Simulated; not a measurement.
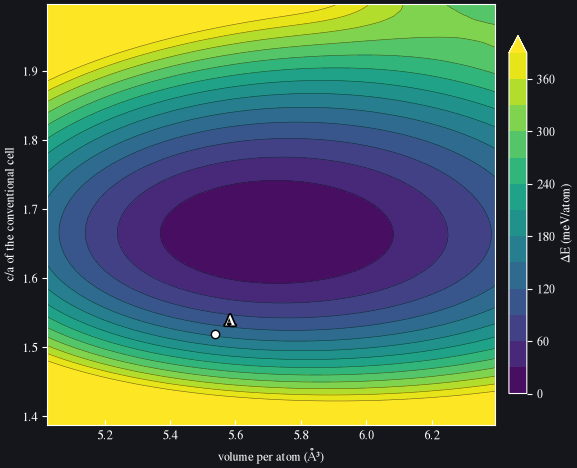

C (P6_3/mmc, No. 194; 4 atoms in the cell). The energy is mapped over volume and the cell's shape. Coordinates scanned: (1) volume per atom; (2) c/a of the conventional cell. Relaxed at each point: the atoms inside the fixed cell. The grid has 9 × 9 points. Points are written as (first, second). All energies are given in meV/atom relative to the lowest grid point. The band gap closes in part of the range. Theory: DFT PBE, scalar-relativistic, plane waves, PAW. Settings: cutoff 520 eV, k-mesh 12×12×6 in the order of the run's cell vectors, gaussian smearing 0.05 eV, no spin polarisation.

Drawn: filled contours, one colour for all values above the top of the scale, the point A. Between grid points the surface is interpolated.

### Is A at rest? If not, where is it pushed?

A, at (5.538 Å³, 1.520), is not a stationary point. The computed force is 121 meV/atom for each Å³ towards larger values of volume per atom and 2000 meV/atom for each unit towards larger values of c/a of the conventional cell.

PAW datasets: the set soft_1.

Run time: the run behind this (4 atoms in its input) took 4.7 min (wall time) on one thread of Intel Xeon 6975P-C (Granite Rapids). The command was `dft run input.yaml --threads 1 --pin off --max-ram 2048MiB --backend cpu --events-out ev --progress --plain --runs-dir out`. The host was shared, so the time is rough. The program was a development build.
